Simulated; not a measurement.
Geometry relaxation, with input and output: PtSe2 (part 1 of 2)

- system: PtSe2 (slab, 6 atoms in the cell)
- method: DFT PBE+D3(BJ), scalar-relativistic, plane waves, PAW, no spin polarisation

The structure derives from an entry of the Crystallography Open Database. The input holds or restrains some coordinates. It belongs to a series of runs on one base structure; here: bilayer, upper layer shifted by (0.333, 0.667).

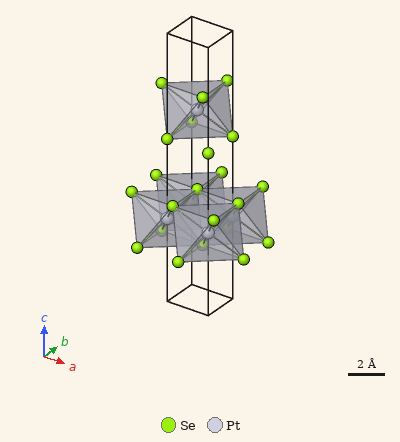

Figure 1. The structure as given in the input (polyhedral view of the cell of the calculation, with the vacuum cut short, seen slightly off an axis; polyhedra are completed across the faces of the cell). An atom can appear more than once, as a periodic image.

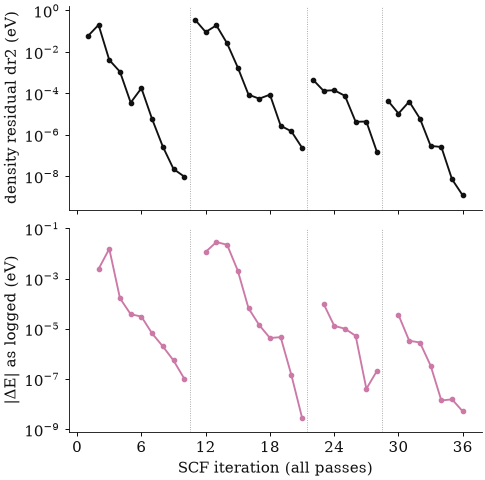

Figure 2. Convergence of the self-consistent field: density residual dr2 and size of the energy change against the SCF iteration. The dotted lines part the SCF passes of the relaxation: geometry steps, rejected trials and re-solves on a re-selected basis. The passes take 10, 11, 7 and 8 iterations.

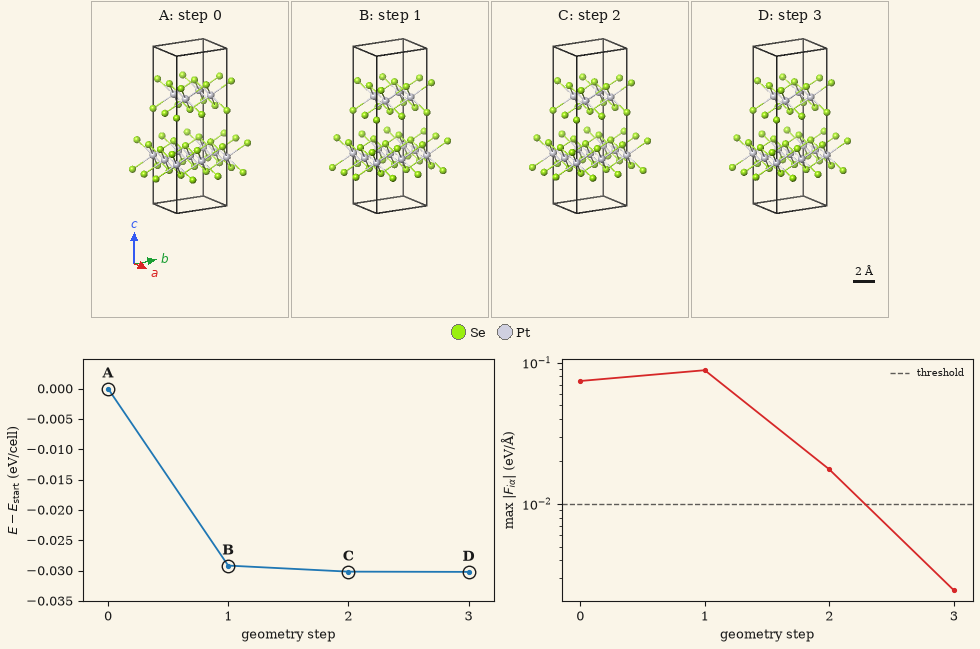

Figure 3. Frames of the restrained relaxation (ball-and-stick view of the 2 × 2 repeat of the cell, with the vacuum cut short, with bonded neighbours outside it, seen slightly off an axis) above the curves, on which the letters mark them (the first geometry is step 0 here and step 1 in the log).

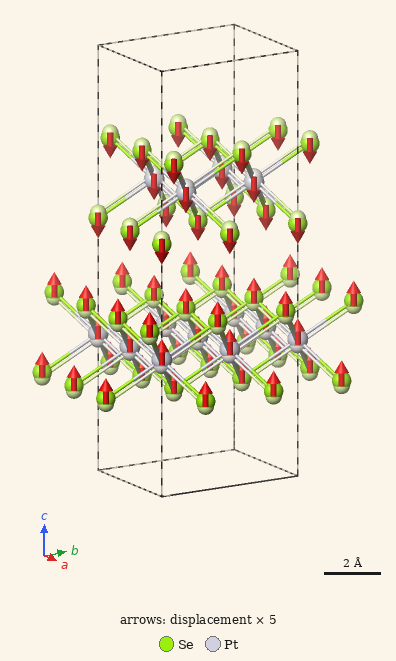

Figure 4. Start (faint) and end (solid) with the displacements as red arrows, magnified 5 times (ball-and-stick view of the 2 × 2 repeat of the cell, with the vacuum cut short, with bonded neighbours outside it, seen slightly off an axis). The largest moves, 0.19 Å, are those of Se1, Pt2, Se3, Se4, Pt5 and Se6. Largest moves by element: Pt 0.19 Å, Se 0.19 Å. The cell stays as it was. The energy falls by 30.2 meV per cell of the calculation in 3 geometry steps. Largest force component: 0.074 eV/Å at the start, 0.0025 eV/Å at the end. (Atoms are counted from 1 in the order of the input.)

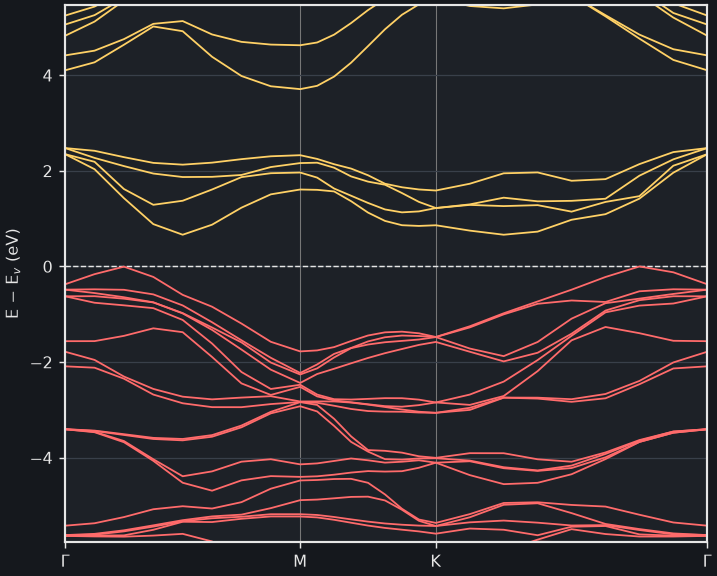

Figure 5. Band structure along Γ–M–K–Γ, with energies from the valence-band top. There is a gap of 0.66 eV on this path, indirect, from between K and Γ to between Γ and M.

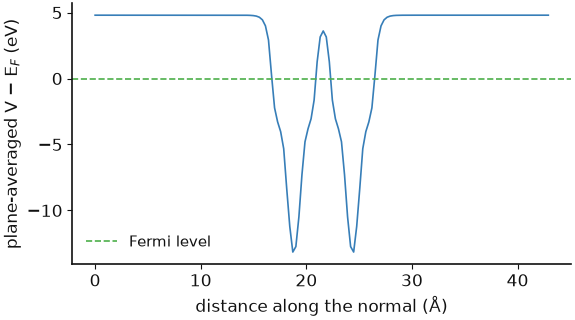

Figure 6. Plane average of the electrostatic potential energy of an electron across the cell, from the Fermi level. The vacuum level lies 4.80 eV above the Fermi level.

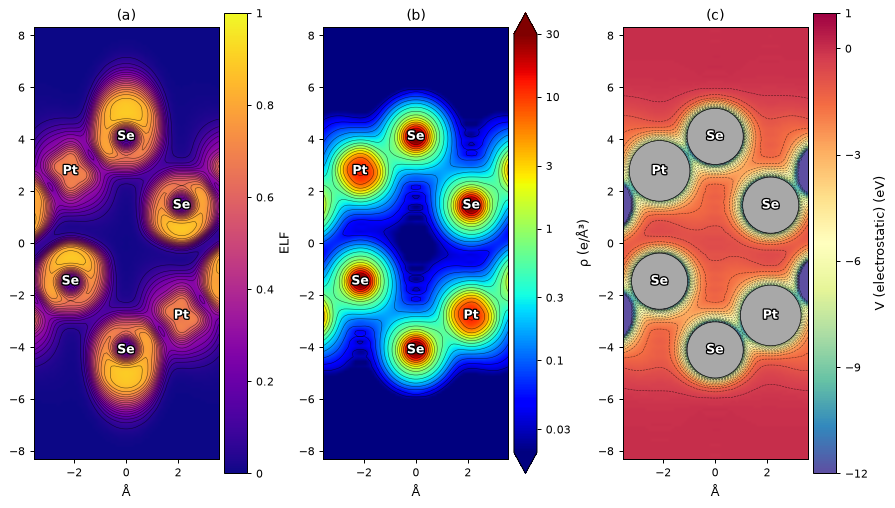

Figure 7. (a) ELF; (b) valence pseudo-density; (c) electrostatic potential energy of an electron on the (110) plane of the calculation cell, a cut from vacuum to vacuum. Grey discs, where drawn, cover atomic cores. The section cuts through Se and Pt sites. Pt–Se (2.52 Å): ρ at the midpoint is about 0.57 e/Å³; the ELF is about 0.50 at the midpoint. The density dies away to nearly zero in the vacuum. The strong features right at Pt lie inside the PAW spheres (semicore, d or f shells) and say nothing about bonding. The fields are those of the smooth PAW valence density.

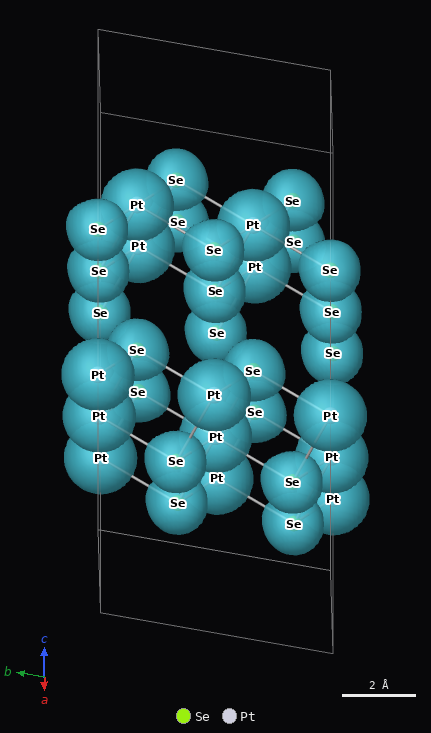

Figure 8. Isosurface of the valence pseudo-density at 0.8 e/Å³ (cyan), seen at an oblique angle. Sticks mark near contacts. At this value the density breaks into separate islands; it holds about 75 % of the electrons treated as valence (semicore included). It is pinched off along the Pt–Se (2.51 Å) contacts. On the grid the lowest density along these lines, outside the cores, is 0.58 e/Å³ (Pt–Se, 2.51 Å).

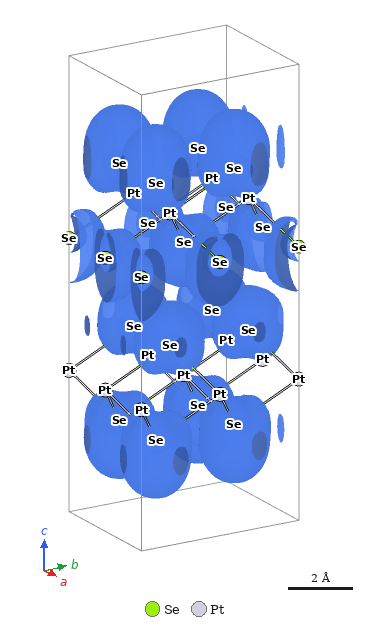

Figure 9. Isosurface of the ELF at 0.65 (blue), seen slightly off an axis. Only the valence region is drawn (cores and ρ < 0.01 e/Å³ removed). Sticks mark near contacts. Along the contacts the grid gives the following. Pt–Se (2.51 Å): the ELF is about 0.50 at the midpoint.

The input and output of the run follow.

### Input
```yaml
crystal:
  lattice:
    - [3.7068661496, 0.0, 0.0]
    - [-1.8534330748, 3.210240254, 0.0]
    - [0.0, 0.0, 43.197713335]
  atoms:
    - { symbol: Se, position: [0.6666666667, 0.3333333333, 0.4004709277] }
    - { symbol: Pt, position: [0.0, 0.0, 0.4311372307] }
    - { symbol: Se, position: [0.3333333333, 0.6666666667, 0.4618035337] }
    - { symbol: Se, position: [0.0, 0.0, 0.5381964663] }
    - { symbol: Pt, position: [0.3333333333, 0.6666666667, 0.5688627693] }
    - { symbol: Se, position: [0.6666666667, 0.3333333333, 0.5995290723] }
  periodic: [true, true, false]
basis:
  ecutwfc: 420
kpoints:
  mp_grid: { grid: [12, 12, 1] }
  band_path:
    path:
      - [0, 0, 0]
      - [0.5, 0, 0]
      - [0.3333333333333, 0.3333333333333, 0]
      - [0, 0, 0]
    npoints: 8
hamiltonian:
  xc: pbe
  dispersion: d3bj
scf:
  occupations: { method: gaussian, width: 0.02 }
output:
  forces: true
  stress: true
  eigenvalues: true
  write_density: true
  write_potential: true
  elf: true
  volumetric_format: npy
relax:
  adjacent_minimum: "off"
  f_tol: 0.01
  max_steps: 50
  constraints: [{ sites: [0, 3], fix: xy }]
```

Command:
```bash
dft run input.yaml --threads 2 --pin off --max-ram 5120MiB --backend cpu --events-out ev --progress --plain --runs-dir out
```

### The program's output
```
Warning: crystal.symmetry: narrowed to the stabiliser of the relax constraints — unitary ops 12 → 6; lowered at sites 0, 2, 3, 5 (the operations that carried what is held of a site onto what its image site leaves free; the constrained walk keeps no symmetry that its constraints do not admit)
Warning: output.stress: scf.convergence.dr2_threshold = 1e-7 eV (the SCF's general default) is looser than the 6e-10 eV advised for a printed stress (1e-10 eV for each atom of the cell: 6). What an SCF threshold leaves in a stress goes as its square root, and in the free energy as the threshold itself, and one threshold admits the most on a small cell: of the crystals measured, under no hybrid functional and no lock of the moments, on runs that ended without the residual-converged pass, on stresses that held no estimate of that error, the worst erred by over 100 MPa in a component at 1e-7 eV an atom and by under 5 at 1e-10. Every solve of this run answers to scf.convergence.dr2_threshold, and the tensor of one is reported: a single SCF on the reported geometry and on this run's grids (its basis.xc_grid and basis.ecutrho_ratio typed), with scf.convergence.dr2_threshold at 6e-10 eV or tighter, prints it and tightens no other solve. Else set scf.convergence.dr2_threshold to 6e-10 eV or tighter. The threshold is an SCF's pass mark: one that does not reach it within its budget of iterations ends unconverged, or closes short of it on a stop that the run arms, and scf.convergence.dr2_threshold's page says what that costs each kind of run
Engine: dft, aarch64-unknown-linux-gnu
Pseudopotentials: kind: paw
Pseudopotential: Se, paw, valence charge 16, recommended cutoff 420 eV (normal), Se.paw
Pseudopotential: Pt, paw, valence charge 18, recommended cutoff 420 eV (normal), Pt.paw
Functional definition: PBE
  parameter kappa = 0.804
  parameter beta = 0.06672455060314922
  exchange = pbe_x(kappa = kappa, mu = beta*pi^2/3)
  correlation = pbe_c(beta = beta)
Crystal: 6 atoms, lattice volume = 514.050 Å³
Basis set: ecut = 420 eV, 10081 PW (Γ), exchange–correlation on 50×50×600 points (8 copies of the dense FFT grid, shifted against one another)
Bands: 60, of which v1, the nominal top of the filled ones, is band 50 counted from 1 (49 counted from 0)
Symmetry: 6 space group operations
k-points: 19 of 144 (time reversal used)
Non-local potential: Se, projectors of the file, l = 0: 2, l = 1: 2, l = 2: 3, l = 3: 1
Non-local potential: Pt, projectors of the file, l = 0: 3, l = 1: 2, l = 2: 2, l = 3: 1
PAW form: soft (Blöchl's): semilocal exchange-correlation on the pseudo side does not see the compensation charge
PAW one-centre angular grid: Se, 590 points (default); XC on 64 Gauss nodes
PAW one-centre angular grid: Pt, 590 points (default); XC on 64 Gauss nodes
Initial density: superposition of atomic densities (neutral atoms: chi_scale 0, normalization atom), corrected by the library's trained network
Initial wavefunctions: pseudopotential atomic-orbital guess
Functional: x = pbe(κ = 0.804, μ = 0.2195149727645171), c = pbe(β = 0.06672455060314922)
SCF iter   1: F=—  HF=-46926.807362 eV  |F-HF|=—  |Δ(HF+E_count)|=         —  Δρ=1.64e-3  dr2=5.75e-2  ethr=1.77e-3  ⟨swp⟩=14.3  Hψ=6409  notcnv=0  defer=1
preconditioner: auto → Resta (q_TF=auto, 2.077 Å⁻¹)  ε∞=2.3  [insulator: Δε(μ)=0.879 eV  Ē_g=9.467 eV  σ=0.020 eV  W_gap=1.00  n_scr=82 (ndim 8)  ℏωp=10.9 eV  f_vac=0.724  D(μ)=0.00/eV (n_scr^D=0)  ε∞_Penn≈2.3  vacuum switching on, ρ_ref=6.5e-3 e/Å³]
SCF iter   2: F=—  HF=-46926.809775 eV  |F-HF|=—  |Δ(HF+E_count)|=   2.41e-3  Δρ=2.14e-3  dr2=2.01e-1  ethr=5.75e-5  ⟨swp⟩=4.2  Hψ=2703  notcnv=0  defer=114
SCF iter   3: F=—  HF=-46926.794369 eV  |F-HF|=—  |Δ(HF+E_count)|=   1.54e-2  Δρ=5.13e-4  dr2=4.07e-3  ethr=5.75e-5  ⟨swp⟩=3.0  Hψ=1524  notcnv=0  defer=114
SCF iter   4: F=—  HF=-46926.794534 eV  |F-HF|=—  |Δ(HF+E_count)|=   1.65e-4  Δρ=3.96e-4  dr2=1.10e-3  ethr=4.07e-6  ⟨swp⟩=3.0  Hψ=1817  notcnv=0  defer=114
SCF iter   5: F=—  HF=-46926.794495 eV  |F-HF|=—  |Δ(HF+E_count)|=   3.82e-5  Δρ=7.54e-5  dr2=3.55e-5  ethr=1.10e-6  ⟨swp⟩=3.0  Hψ=1603  notcnv=0  defer=114
SCF iter   6: F=—  HF=-46926.794526 eV  |F-HF|=—  |Δ(HF+E_count)|=   3.08e-5  Δρ=5.76e-5  dr2=1.77e-4  ethr=3.55e-8  ⟨swp⟩=4.2  Hψ=2721  notcnv=0  defer=114
SCF iter   7: F=—  HF=-46926.794520 eV  |F-HF|=—  |Δ(HF+E_count)|=   6.54e-6  Δρ=1.71e-5  dr2=5.69e-6  ethr=3.55e-8  ⟨swp⟩=2.3  Hψ=1413  notcnv=0  defer=114
iter 8 did not close the SCF: its close was put off until two iterations running show no level that it waits for move by more than its bar (scf_convergence_deferred on its scf_iter line)
SCF iter   8: F=-46926.794522 eV  HF=-46926.794522 eV  |F-HF|=5.10e-7  |Δ(HF+E_count)|=   2.01e-6  Δρ=6.19e-6  dr2=2.68e-7  ethr=2.50e-9  ⟨swp⟩=29.9  Hψ=13872  notcnv=0
iter 9 did not close the SCF: its close was put off until two iterations running show no level that it waits for move by more than its bar (scf_convergence_deferred on its scf_iter line)
SCF iter   9: F=-46926.794522 eV  HF=-46926.794522 eV  |F-HF|=1.02e-7  |Δ(HF+E_count)|=   5.50e-7  Δρ=2.10e-6  dr2=2.22e-8  ethr=2.68e-10  ⟨swp⟩=15.0  Hψ=9620  notcnv=0
SCF iter  10: F=-46926.794522 eV  HF=-46926.794522 eV  |F-HF|=2.13e-9  |Δ(HF+E_count)|=   1.04e-7  Δρ=1.05e-6  dr2=9.58e-9  ethr=2.22e-11  ⟨swp⟩=13.3  Hψ=8313  notcnv=0
SCF 1 converged in 10 iterations: F = -46926.794522 eV  dr2 = 9.58e-9
  greatest PAW one-centre occupation: 1.000 electrons in one spin orbital (limit 2), on the Pt atom at site 1 (counted from 0), in its partial waves of l = 0
relax step   1: F+E_penalty+E_count = -46926.79452225 eV  Δ(F+E_penalty+E_count) = +0.000e0 eV  max|allowed force component| = 7.417e-2 eV/Å  Δτ_max = 0.0000 Å  (10 SCF iters, dr2 threshold 2.50e-6 eV, accepted)
Initial density: handed on by an earlier stage of this run
Initial wavefunctions: those handed on with the density
iter 1 solved again at ethr=3.60e-4 eV; its pass at ethr=3.10e-3 eV (dr2=3.60e-1 eV) is discarded
```

The PBE+D3(BJ) relaxation behind this (6 atoms in its input) took 5.8 min (wall time) on 2 threads of Arm Neoverse N1, with a peak memory of 1.1 GiB. The host was shared, and the program was a development build.
